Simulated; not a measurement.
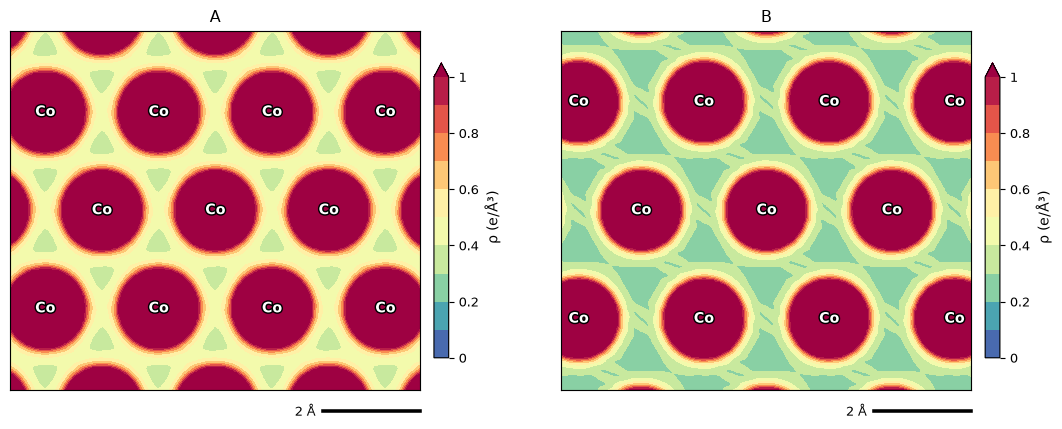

Co. The valence charge density (pseudo) of two cells that differ in size and shape, on the (001) plane of each (indices in the axes of the calculation cell), at one length scale and on one colour scale: B has 10.9 Å³ an atom and A 9.6.

Space group P6₃/mmc; a cell that goes back to a database of computed crystals (as listed there, or changed since), not necessarily the ambient phase; spin-polarised.

Level of theory: DFT PBEsol, scalar-relativistic, plane waves, PAW.

In a PAW calculation such maps are meaningful between the atoms, not at the nuclei.

The larger cell:

```cif
data_structure
_symmetry_space_group_name_H-M 'P 1'
_symmetry_Int_Tables_number 1
_cell_length_a 2.5780
_cell_length_b 2.5780
_cell_length_c 7.5666
_cell_angle_alpha 90.000
_cell_angle_beta 90.000
_cell_angle_gamma 120.000
_cell_volume 43.55
loop_
_atom_site_label
_atom_site_type_symbol
_atom_site_fract_x
_atom_site_fract_y
_atom_site_fract_z
_atom_site_occupancy
Co1 Co 0.00000 0.00000 0.00000 1
Co2 Co 0.33333 0.66667 0.25000 1
Co3 Co 0.00000 0.00000 0.50000 1
Co4 Co 0.66667 0.33333 0.75000 1
```

The smaller cell: a = 2.332 Å, b = 2.332 Å, c = 8.164 Å, α = 90.00°, β = 90.00°, γ = 120.00°.

Q: What changes from the larger cell to the smaller?

A: From the larger cell to the smaller, one Co–Co contact goes from 2.58 to 2.33 Å, and the density at its midpoint from 0.29 to 0.42 e/Å³; the pressure goes from −8 to 25 GPa; the largest moment (Co) goes from 1.7 to 1.6 μB.

Two timed runs behind this (PBEsol single point; inputs of 4 atoms) took 15 s of wall time each, on 2 threads of AMD EPYC 9R45 (Zen 5). Launch command: `dft run input.yaml --threads 2 --pin off --max-ram 5120MiB --backend cpu --events-out ev --progress --plain --runs-dir out`. The hosts were shared, and the program was a development build.
